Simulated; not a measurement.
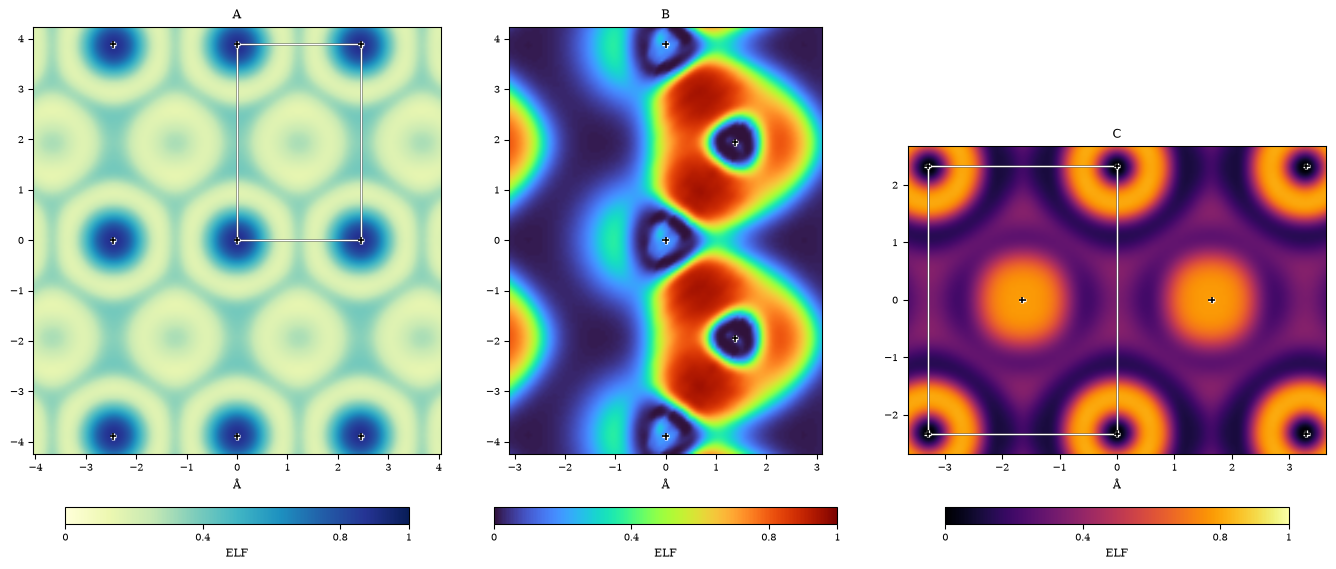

The ELF of 3 systems, each on a plane through atoms (crosses mark nuclei in the plane).

Theory: DFT PBE, scalar-relativistic, plane waves, PAW.

System 1: Fe, the (100) plane of the conventional cell. Space group P6₃/mmc; a cell that goes back to a database of computed crystals (as listed there, or changed since), not necessarily the ambient phase; computed without spin polarisation.

System 2: ZrRh, the (011̄) plane of the conventional cell. Space group Pm-3m; computed without spin polarisation.

```
Zr Rh
1.0
     3.29485    0.00000    0.00000
     0.00000    3.29485    0.00000
     0.00000    0.00000    3.29485
Zr Rh
1 1
Direct
  0.50000 0.50000 0.50000
  0.00000 0.00000 0.00000
```

System 3: AlP, the (110) plane of the conventional cell. Space group F-43m.

```
Al P
1.0
     5.50680    0.00000    0.00000
     0.00000    0.00000   -5.50680
     0.00000    5.50680    0.00000
Al P
4 4
Direct
  0.50000 0.50000 0.00000
  0.00000 0.50000 0.50000
  0.00000 0.00000 0.00000
  0.50000 0.00000 0.50000
  0.25000 0.75000 0.25000
  0.75000 0.75000 0.75000
  0.75000 0.25000 0.25000
  0.25000 0.25000 0.75000
```

Q: Which map belongs to which system?

A: Panel A is system 1, Fe: the plane holds Fe. Fe–Fe (2.46 Å): the ELF is about 0.30 at the midpoint. Panel B is system 3, AlP: the plane holds Al and P. Al–P (2.38 Å): the ELF peaks at about 0.95 between the atoms; localised, covalent bonding. Panel C is system 2, ZrRh: the plane holds Zr and Rh. Zr–Rh (2.85 Å): the ELF is about 0.25 at the midpoint; no localised pair shows between them.

Wall-clock times with 2 atoms in the input: PBE cell relaxation (2 runs), 6.6 to 23 s each on one thread of Arm Neoverse V1; PBE single point, 63 s on one thread of Arm Neoverse N1. Launch command: `dft run input.yaml --threads 1 --pin off --max-ram 2560MiB --backend cpu --events-out ev --progress --plain --runs-dir out`. The times give a sense of scale, and aren't a controlled comparison. The hosts were shared, and the program was a development build.
